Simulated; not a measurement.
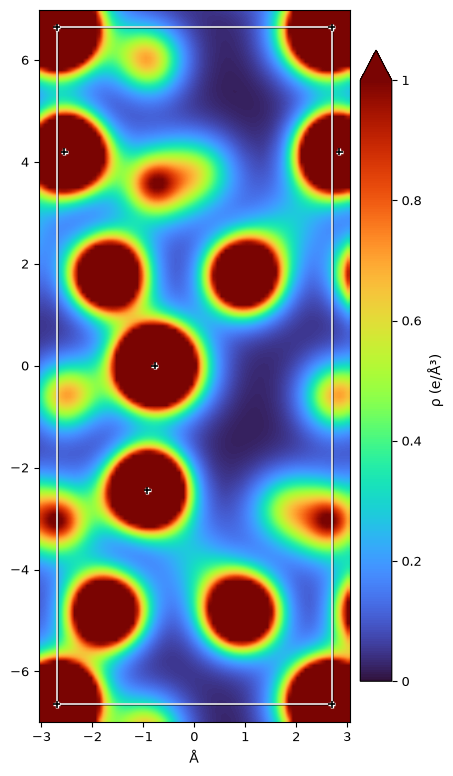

The valence electron density on a plane through atoms (crosses mark nuclei in the plane).

Method: DFT PBEsol, scalar-relativistic, plane waves, PAW.

Candidates:
A. HfB₂, a = 3.13 Å, b = 3.13 Å, c = 3.45 Å, α = 90.00°, β = 90.00°, γ = 120.00°. Space group P6/mmm.
B. YB₆, a = 4.08 Å, b = 4.08 Å, c = 4.08 Å, α = 90.00°, β = 90.00°, γ = 90.00°. Space group Pm-3m; computed without spin polarisation.
C. Sb₂O₃, a = 4.93 Å, b = 12.33 Å, c = 5.40 Å, α = 90.00°, β = 90.00°, γ = 90.00°. Space group Pccn.

Which candidate gave the map?

Answer. Candidate C: Sb₂O₃ on the (110) plane of the conventional cell, which holds Sb and O.

Cost: 3 timed runs behind this (PBEsol cell relaxation) took 5 s to 2.8 min of wall time each, on 1 to 8 threads of Arm Neoverse V1 or Arm Neoverse V2. Shared hosts; development build.
